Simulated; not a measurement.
```
Hf H
1.0
     3.41729    0.00000    0.00000
     0.00000    3.41729    0.00000
     0.00000    0.00000    4.09369
Hf H
2 4
Direct
  0.00000 0.00000 0.00000
  0.50000 0.50000 0.50000
  0.00000 0.50000 0.25000
  0.50000 0.00000 0.75000
  0.50000 0.00000 0.25000
  0.00000 0.50000 0.75000
```

Space group I4/mmm; changed on purpose from its base cell (volume × 0.94, shape and atoms relaxed); computed pressure about 11 GPa in this cell.

These are results of DFT PBEsol, scalar-relativistic, plane waves, PAW, not measurements.

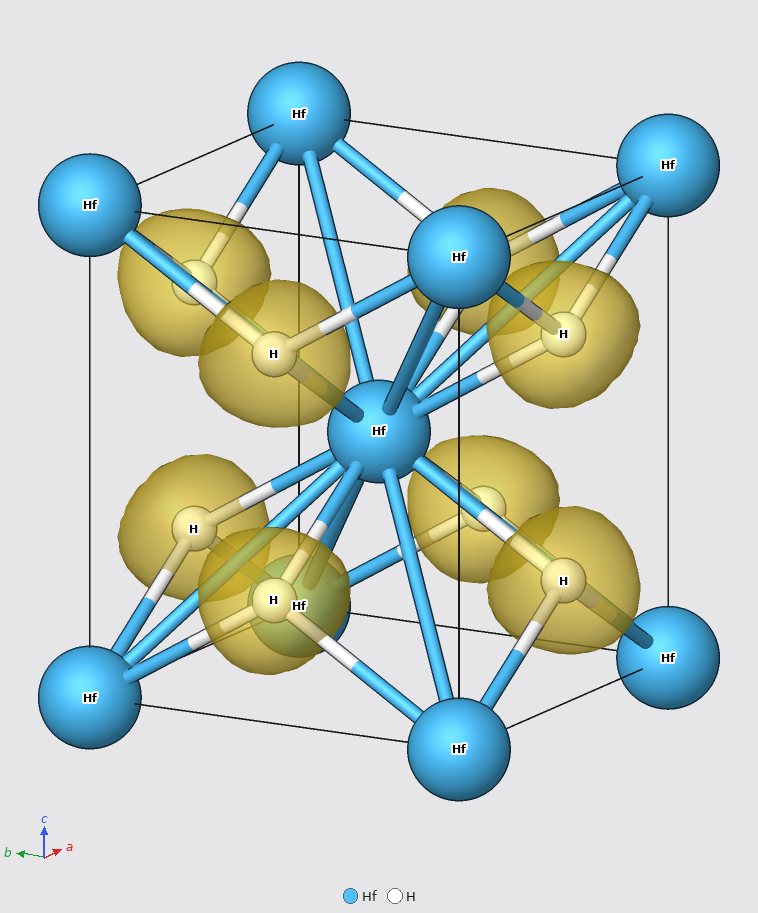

HfH2. Isosurface of the ELF at 0.75 (yellow), seen at an oblique angle. Core shells and regions of very low density are left out. Sticks mark near contacts.

Question: What do the ELF domains correspond to?

Answer: At this value the surface marks out four regions around hydrogen nuclei, counted in one cell of 6 atoms. Regions shared between cells count once.

Values along some short contacts:
Hf–H (1.99 Å): the ELF climbs to about 1 towards the hydrogen. Hf–Hf (3.17 Å): the ELF is about 0.25 at the midpoint (no localised pair shows between them).

Question: Does the calculation make it a metal, or give it a gap?

Answer: It is gapless in this calculation (a metal or semimetal).

The PBEsol fixed-volume relaxation behind this (3 atoms in its input) needed 27 s of wall time on one thread of Arm Neoverse V2, with a peak memory of 0.43 GiB. The command was `dft run input.yaml --threads 1 --pin off --max-ram 2560MiB --backend cpu --events-out ev --progress --plain --runs-dir out`. The host was shared, so the time is rough. The program was a development build.
